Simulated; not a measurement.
System: WO₃, space group P4/nmm (No. 129).

Starting cell:
```xyz
8
Lattice="5.3147 0.0000 0.0000 0.0000 5.3147 0.0000 0.0000 0.0000 3.9334" Properties=species:S:1:pos:R:3 pbc="T T T"
W     2.6573    0.0000    3.6799
W     0.0000    2.6573    0.2535
O     1.3287    3.9860    0.0000
O     3.9860    3.9860    0.0000
O     3.9860    1.3287    0.0000
O     1.3287    1.3287    0.0000
O     2.6573    0.0000    1.9253
O     0.0000    2.6573    2.0081
```

How it was computed, with an electronic-structure code: Born effective charges by linear response at the zone centre, in units of the proton charge, Cartesian axes of the given cell; DFT, PBEsol, plane waves, PAW. Level: PBEsol, no spin polarisation.

- periodic directions: 3
- potentials: PAW
- wave cutoff: 420 eV
- k mesh: 4×4×6

Predict the mean Born effective charge of each atom. The cases: W 1; W 2; O 1; O 2; O 3; O 4; O 5; O 6.

W 1 and W 2 share the largest size, 10.23 e, and the charges add up to 0.00 e. W 1 and W 2 are equally anisotropic; for W 1: its diagonal components run from 7.10 to 11.79 e. The Born charge xx, in e, is 11.8 for W 1, 11.8 for W 2, −5.3 for O 1, −5.3 for O 2, −5.3 for O 3, −5.3 for O 4, −1.2 for O 5 and −1.2 for O 6. The Born charge zz, in e, is 7.096 for W 1, 7.096 for W 2, −0.993 for O 1, −0.993 for O 2, −0.993 for O 3, −0.993 for O 4, −5.109 for O 5 and −5.109 for O 6.

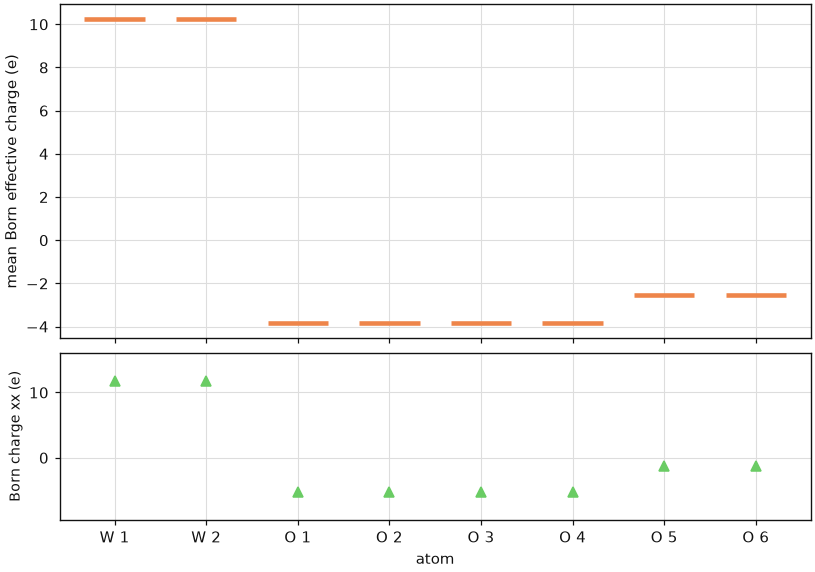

Note: response not fully shown to be converged on the k mesh.

Run time: the PBEsol phonon run behind this took 3.1 min of wall time on 4 threads of Arm Neoverse N1, with a peak memory of 1.3 GiB. Launch command: `dft run input.yaml --threads 4 --pin off --max-ram 7372MiB --backend cpu --events-out ev --progress --plain --runs-dir out`. The host was shared, and the program was a development build.
